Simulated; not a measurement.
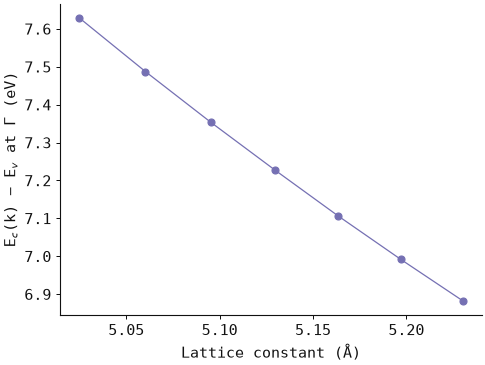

Lowest conduction level at Γ, counted from the valence-band top at Γ.

System: rocksalt LiCl, space group Fm-3m, 2 atoms in the primitive cell. The cell is scaled uniformly. r2SCAN, built-in PAW, no spin polarisation, no spin-orbit coupling, 9×9×9 k mesh, 500 eV cutoff, Fermi-Dirac smearing of 0.05 eV.

How does this level move from a = 5.025 Å to a = 5.230 Å?

Answer. Γ falls by 0.75 eV.

What is the deformation potential dE/d ln V?

Answer. A straight line against ln V has a slope of −6.2 eV at Γ.

The values:
| cell | Γ (eV) | pressure (GPa) |
| --- | --- | --- |
| a = 5.025 Å | 7.63 | 2.0 |
| a = 5.060 Å | 7.49 | 1.1 |
| a = 5.095 Å | 7.35 | 0.4 |
| a = 5.130 Å | 7.23 | −0.3 |
| a = 5.164 Å | 7.11 | −1.0 |
| a = 5.197 Å | 6.99 | −1.5 |
| a = 5.230 Å | 6.88 | −2.0 |

The PAW data sets were made with another functional. LDA, GGA and most meta-GGA functionals understate gaps. A mesh with an odd division misses points of the zone boundary, where a smaller gap can lie.

Cost: 7 timed runs behind this (r2SCAN single point; inputs of 2 atoms) needed 2 to 2.7 s of wall time each (median 2.1 s), on one thread of Intel Xeon at 2.3 GHz. The hosts were shared with other jobs. The program was a development build.
